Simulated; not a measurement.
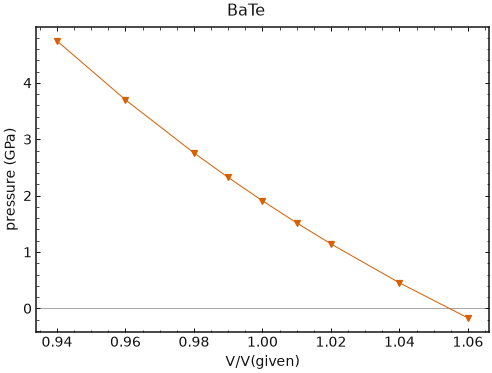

**Figure.** Pressure against V/V(given) for BaTe, space group Fm-3m (No. 225).

V(given) is 39.65 Å³/atom.

The pressure falls from 4.744 GPa at V/V(given) 0.94 to −0.170 GPa at 1.06, and changes sign near 1.05. The volume at zero pressure from a fit of the pressures is 41.8 Å³/atom. The bulk modulus from that fit is 32.1 GPa.

Method: periodic Kohn-Sham DFT of a crystal at fixed atoms, scaled to the stated factor times the given cell; pressure positive in compression. Level: PBEsol.

method frozen-core PAW; relativity scalar; k mesh 10×10×10; occupations Fermi–Dirac; smearing width 0.05 eV; wave cutoff 420 eV; PAW set soft_2.

Cell as given: a = 4.822 Å, b = 4.822 Å, c = 4.822 Å, α = 60.00°, β = 60.00°, γ = 60.00°; 2 atoms.

Caveats: PAW files made with PBE; no spin-orbit coupling on heavy atoms.

Run times: 9 timed runs behind this (inputs of 2 atoms) needed 4.7 to 14 s of wall time each (median 4.9 s), on one thread of Intel Xeon Platinum 8488C (Sapphire Rapids). The hosts were shared, so the times are rough. The program was a development build.
